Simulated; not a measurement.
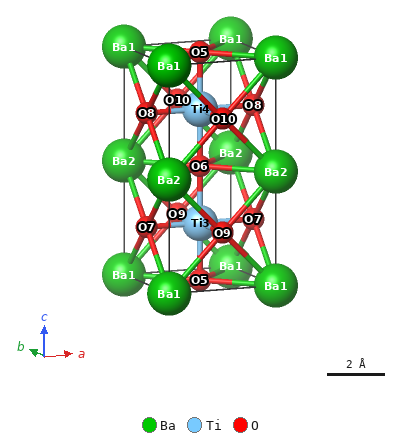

**Figure 1.** The input geometry (ball-and-stick view of the cell of the calculation, seen slightly off an axis; atoms are numbered from 1 in the order of the input).

## Single-point calculation, with input and output: BaTiO3

System: BaTiO3 (Pm-3m, 10 atoms in the cell).
Method: DFT with r2SCAN, PAW plane waves, no spin polarisation.

The structure derives from an entry of the Crystallography Open Database. Figures and captions count atoms from 1; the log counts them from 0 in places.

What the program printed
```
Engine: dft, x86_64-unknown-linux-gnu
Pseudopotentials: kind: paw
Pseudopotential: Ba, paw, valence charge 10, recommended cutoff 500 eV (meta_gga), Ba.paw
Pseudopotential: Ti, paw, valence charge 12, recommended cutoff 500 eV (meta_gga), Ti.paw
Pseudopotential: O, paw, valence charge 6, recommended cutoff 500 eV (meta_gga), O.paw
Functional definition: r2SCAN
  parameter k0 = 0.174
  parameter k1 = 0.065
  parameter a1 = 4.9479
  exchange = r2scan_x(k0 = k0, k1 = k1, a1 = a1)
  correlation = r2scan_c
Crystal: 10 atoms, lattice volume = 136.751 Å³
Basis set: ecut = 500 eV, 3493 PW (Γ), exchange–correlation on 120×120×240 points (64 copies of the dense FFT grid, shifted against one another)
Bands: 50, of which v1, the nominal top of the filled ones, is band 40 counted from 1 (39 counted from 0)
Symmetry: 32 space group operations
Space group: Pm-3m (ITA 221), of the structure as read, at distance tolerance 1.5e-3 Å
k-points: 12 of 75
Non-local potential: Ba, projectors of the file, l = 0: 3, l = 1: 2, l = 2: 2, l = 3: 2
Non-local potential: Ti, projectors of the file, l = 0: 3, l = 1: 2, l = 2: 3, l = 3: 1
Non-local potential: O, projectors of the file, l = 0: 2, l = 1: 2, l = 2: 1
PAW form: soft (Blöchl's): semilocal exchange-correlation on the pseudo side does not see the compensation charge
PAW frozen core: Ba, regenerated for the run's functional (the file was generated under x = pbe(κ = 0.804, μ = 0.2195149727645171), c = pbe(β = 0.06672455060314922))
PAW frozen core: Ti, regenerated for the run's functional (the file was generated under x = pbe(κ = 0.804, μ = 0.2195149727645171), c = pbe(β = 0.06672455060314922))
PAW frozen core: O, regenerated for the run's functional (the file was generated under x = pbe(κ = 0.804, μ = 0.2195149727645171), c = pbe(β = 0.06672455060314922))
PAW one-centre angular grid: Ba, 302 points (default); XC on 160 Gauss nodes
PAW one-centre angular grid: Ti, 590 points (default); XC on 160 Gauss nodes
PAW one-centre angular grid: O, 302 points (default); XC on 160 Gauss nodes
Initial density: superposition of atomic densities (neutral atoms: chi_scale 0, normalization atom), corrected by the library's trained network
Initial wavefunctions: pseudopotential atomic-orbital guess
Functional: x = r2scan, c = r2scan; τ floored in thin density (d = 2e-4 eV/Å³)
SCF iter   1: F=—  HF=-20367.114082 eV  |F-HF|=—  |Δ(HF+E_count)|=         —  Δρ=2.24e-2  dr2=9.03e-1  dr2_τ=4.35e-1  ethr=1.77e-3  ⟨swp⟩=6.3  Hψ=2535  notcnv=0
preconditioner: auto → Resta (q_TF=auto, 2.495 Å⁻¹)  ε∞=5.1  [insulator: Δε(μ)=2.606 eV  Ē_g=12.473 eV  σ=0.100 eV  W_gap=1.00  n_scr=38 (ndim 8)  ℏωp=25.4 eV  f_vac=0.000  D(μ)=0.00/eV (n_scr^D=0)  ε∞_Penn≈5.1]
SCF iter   2: F=—  HF=-20367.270657 eV  |F-HF|=—  |Δ(HF+E_count)|=   1.57e-1  Δρ=1.32e-2  dr2=1.68e-1  dr2_τ=5.48e-2  ethr=1.13e-3  ⟨swp⟩=3.0  Hψ=1089  notcnv=0  defer=15
SCF iter   3: F=—  HF=-20367.248003 eV  |F-HF|=—  |Δ(HF+E_count)|=   2.27e-2  Δρ=3.70e-3  dr2=1.38e-2  dr2_τ=9.31e-4  ethr=2.10e-4  ⟨swp⟩=2.0  Hψ=906  notcnv=0  defer=15
SCF iter   4: F=—  HF=-20367.245923 eV  |F-HF|=—  |Δ(HF+E_count)|=   2.08e-3  Δρ=1.63e-3  dr2=2.87e-3  dr2_τ=4.16e-4  ethr=1.73e-5  ⟨swp⟩=2.0  Hψ=923  notcnv=0  defer=15
SCF iter   5: F=—  HF=-20367.245536 eV  |F-HF|=—  |Δ(HF+E_count)|=   3.87e-4  Δρ=3.40e-4  dr2=1.32e-4  dr2_τ=9.33e-6  ethr=3.59e-6  ⟨swp⟩=2.2  Hψ=800  notcnv=0  defer=15
SCF iter   6: F=—  HF=-20367.245537 eV  |F-HF|=—  |Δ(HF+E_count)|=   1.62e-6  Δρ=8.25e-5  dr2=1.06e-5  dr2_τ=7.89e-7  ethr=1.65e-7  ⟨swp⟩=2.7  Hψ=1147  notcnv=0  defer=15
SCF iter   7: F=—  HF=-20367.245544 eV  |F-HF|=—  |Δ(HF+E_count)|=   6.74e-6  Δρ=4.67e-5  dr2=2.65e-6  dr2_τ=3.12e-7  ethr=1.33e-8  ⟨swp⟩=2.0  Hψ=902  notcnv=0  defer=15
SCF iter   8: F=—  HF=-20367.245544 eV  |F-HF|=—  |Δ(HF+E_count)|=   4.15e-7  Δρ=1.01e-5  dr2=1.34e-7  dr2_τ=1.52e-8  ethr=3.31e-9  ⟨swp⟩=2.0  Hψ=934  notcnv=0  defer=15
SCF iter   9: F=-20367.245544 eV  HF=-20367.245544 eV  |F-HF|=2.58e-10  |Δ(HF+E_count)|=   9.33e-9  Δρ=9.87e-7  dr2=8.66e-10  dr2_τ=1.84e-10  ethr=1.25e-10  ⟨swp⟩=8.3  Hψ=2495  notcnv=0
SCF 1 converged in 9 iterations: F = -20367.245544 eV  dr2 = 8.66e-10
  greatest PAW one-centre occupation: 0.999 electrons in one spin orbital (limit 2), on the Ti atom at site 3 (counted from 0), in its partial waves of l = 0
```

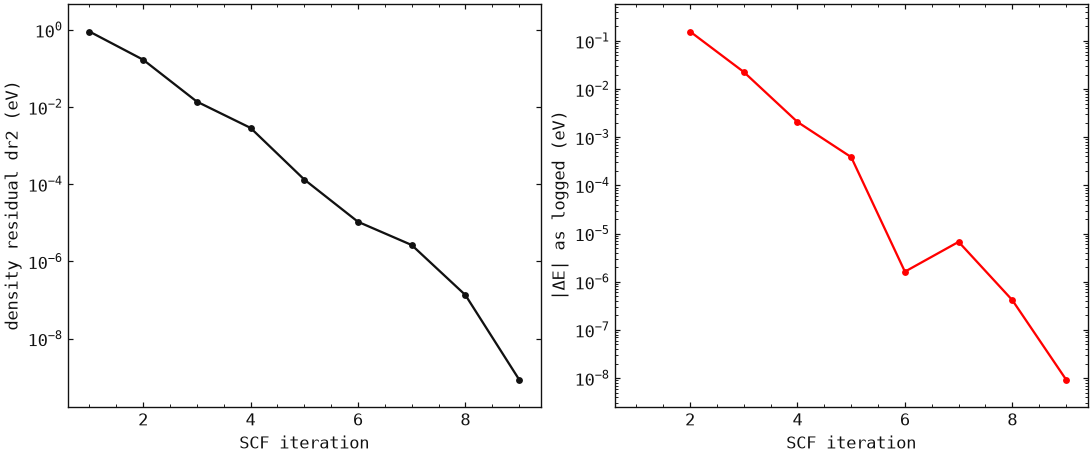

**Figure 2.** Convergence of the self-consistent field: density residual dr2 and size of the energy change against the SCF iteration. The residual falls at every step.

```
SCF converged after 9 iterations
Free energy (F): -20367.245544 eV
Harris-Foulkes:  -20367.245544 eV  (|F-HF|=2.58e-10)
Internal energy: -20367.245504 eV  (E = F + TS)
E sigma→0 (E₀):  -20367.245524 eV
Entropy (-TS):   -0.000039 eV (-0.004 meV/atom)
Fermi energy:    10.130820 eV
--- Per-component energies (eV) ---
  E_band       = -421.382729
  E_kinetic    = 1931.864999
  E_local      = -4336.844776  (includes V_loc(G=0)·N_el)
  E_nonlocal   = 397.600845
  E_hartree    = 1676.841024
  E_xc         = -946.527069
  E_vxc        = -1203.010640  (∫ρ·V_xc dr)
  E_paw        = -13567.444800  (= ΣΔE_a)
  E_vpaw       = -638.388782  (= ΣTr[D̂ρ^β])
  E_aug_tail   = 0.006024  (compensation charges beyond the density's cutoff)
  E_vtau       = 73.707614  (kinetic-family band-sum trace: ∫τ·v_τ [+ j·A + Jᵃ·Aᵃ] dr)
  E_ewald      = -5522.184022
  E_core_change = -0.557728  (= ΣΔE_core)
  E_smearing   = -0.000039  (= −TS)
  E_closure    = -0.000000  (closes the sum)
  Σ components = -20367.245544   (vs F -20367.245544, Δ=0.00e0)
--- Forces (eV/Å), atoms counted from 1 ---
  atom   1  Ba    -0.00000000     0.00000000     0.00000000
  atom   2  Ba    -0.00000000     0.00000000     0.00000000
  atom   3  Ti     0.00000000     0.00000000     0.00000000
  atom   4  Ti     0.00000000     0.00000000     0.00000000
  atom   5  O      0.00000000     0.00000000    -0.00000000
  atom   6  O      0.00000000     0.00000000    -0.00000000
  atom   7  O      0.00000000     0.00000000     0.00000000
  atom   8  O      0.00000000     0.00000000     0.00000000
  atom   9  O      0.00000000     0.00000000     0.00000000
  atom  10  O      0.00000000     0.00000000     0.00000000
  max |Σ_I F_I| component: 5.56e-29 eV/Å
--- Stress (GPa, compression-positive) ---
      -10.892720       0.000000       0.000000
       -0.000000     -10.892720       0.000000
        0.000000       0.000000     -10.905233
  P = ⅓ Tr σ = -10.8969 GPa (-108.969 kbar)
--- Band table (eV; the first three rows and the last of 12) ---
  k-point 0: bands = ["-50.0548", "-50.0542", "-25.1970", "-25.1569", "-25.1569", "-25.1567", "-25.1554", "-25.1554", "-16.3675", "-16.2748", "-8.6935", "-8.5689", "-7.9290", "-7.9281", "-7.9035", "-7.7076", "-1.1291", "-1.1291", "-1.1290", "-0.9902", "-0.9902", "-0.8416", "5.2164", "6.4651", "6.4651", "6.7665", "6.7670", "6.7670", "7.2968", "7.3822", "7.3822", "7.4206", "8.0759", "8.0759", "8.0765", "8.4160", "8.4160", "8.9406", "8.9407", "8.9407", "11.1067", "11.1068", "11.1068", "11.2082", "12.6193", "12.6193", "12.9039", "12.9041", "12.9080", "14.7305"]
  k-point 1: bands = ["-50.0546", "-50.0543", "-25.1869", "-25.1668", "-25.1565", "-25.1565", "-25.1558", "-25.1558", "-16.3447", "-16.2984", "-8.6392", "-8.5709", "-7.9219", "-7.9096", "-7.9089", "-7.7925", "-1.0954", "-1.0954", "-1.0562", "-1.0260", "-1.0260", "-0.9125", "5.5915", "6.3692", "6.5673", "6.5673", "6.7171", "6.7171", "7.4933", "7.4933", "7.5677", "7.5909", "7.8334", "7.8334", "7.8933", "8.3621", "8.5236", "8.5236", "8.7744", "8.7744", "11.1315", "11.1823", "11.5502", "11.5502", "12.2869", "12.2869", "12.9050", "12.9070", "13.5659", "14.4899"]
  k-point 2: bands = ["-50.0546", "-50.0540", "-25.1962", "-25.1708", "-25.1691", "-25.1564", "-25.1563", "-25.1549", "-16.3360", "-16.2537", "-8.5785", "-8.5450", "-7.9203", "-7.8927", "-7.8819", "-7.7656", "-1.0824", "-1.0823", "-1.0689", "-1.0287", "-0.9703", "-0.9365", "5.1647", "6.1724", "6.1895", "6.2192", "6.5174", "6.6934", "6.6939", "7.1345", "7.6871", "7.7549", "7.7552", "7.8268", "8.0072", "8.0680", "8.1863", "8.4590", "8.7206", "8.7206", "11.1412", "11.7021", "11.7022", "11.7569", "12.6233", "12.7040", "12.9053", "13.4256", "13.7728", "15.3370"]
  k-point 11: bands = ["-50.0535", "-50.0532", "-25.1910", "-25.1909", "-25.1902", "-25.1901", "-25.1837", "-25.1640", "-16.2120", "-16.1852", "-8.2017", "-7.9765", "-7.8545", "-7.8257", "-7.7983", "-7.7910", "-1.5468", "-1.5315", "-1.3295", "-1.3056", "-1.2860", "-1.0053", "5.0322", "5.0909", "5.5205", "5.5261", "5.7115", "5.8330", "6.3439", "6.5169", "6.7469", "6.7479", "6.7785", "6.9907", "8.2731", "8.4079", "8.7411", "8.7928", "8.9562", "8.9719", "12.6370", "12.6624", "12.9517", "12.9632", "12.9680", "13.0463", "14.4589", "15.7513", "16.1581", "16.2031"]
```

The run was set up as follows.

Input
```yaml
crystal:
  lattice:
    - [4.08915574, 0.0, 0.0]
    - [0.0, 4.08915574, 0.0]
    - [0.0, 0.0, 8.17831149]
  atoms:
    - { symbol: Ba, position: [0.0, 0.0, 0.0] }
    - { symbol: Ba, position: [0.0, 0.0, 0.5] }
    - { symbol: Ti, position: [0.5, 0.5, 0.25] }
    - { symbol: Ti, position: [0.5, 0.5, 0.75] }
    - { symbol: O, position: [0.5, 0.5, 0.0] }
    - { symbol: O, position: [0.5, 0.5, 0.5] }
    - { symbol: O, position: [0.0, 0.5, 0.25] }
    - { symbol: O, position: [0.0, 0.5, 0.75] }
    - { symbol: O, position: [0.5, 0.0, 0.25] }
    - { symbol: O, position: [0.5, 0.0, 0.75] }
  symmetry: { tolerance: 0.0003 }
kpoints:
  mp_grid: { grid: [5, 5, 3], shift: [0, 0, 0] }
magnetization:
  spin_polarized: false
scf:
  occupations: { method: fermi_dirac }
hamiltonian:
  pseudopotentials: { kind: paw }
  xc: r2scan
basis:
  ecutwfc: 500
output:
  forces: true
  stress: true
  eigenvalues: true
```

Run as:
```bash
dft run input.yaml --threads 1 --pin off --max-ram 2560MiB --backend cpu --events-out ev --progress --plain --runs-dir out
```

Summary

| quantity | value |
| --- | --- |
| outcome | converged |
| space group (tolerance 0.01 Å) | Pm-3m (221) |
| electrons treated | 80 |
| free energy | −20367.2455 eV |
| Fermi energy | 10.131 eV |
| pressure | −10.90 GPa |
| largest force (length of the vector) | under 0.001 eV/Å |
| hardware | 1 thread of an x86-64 CPU, shared host |
| wall time | 15 s |
| peak memory | 0.72 GiB |

Remarks

The cell is under a tension of 10.9 GPa at this level, so it is not at its volume of zero pressure.
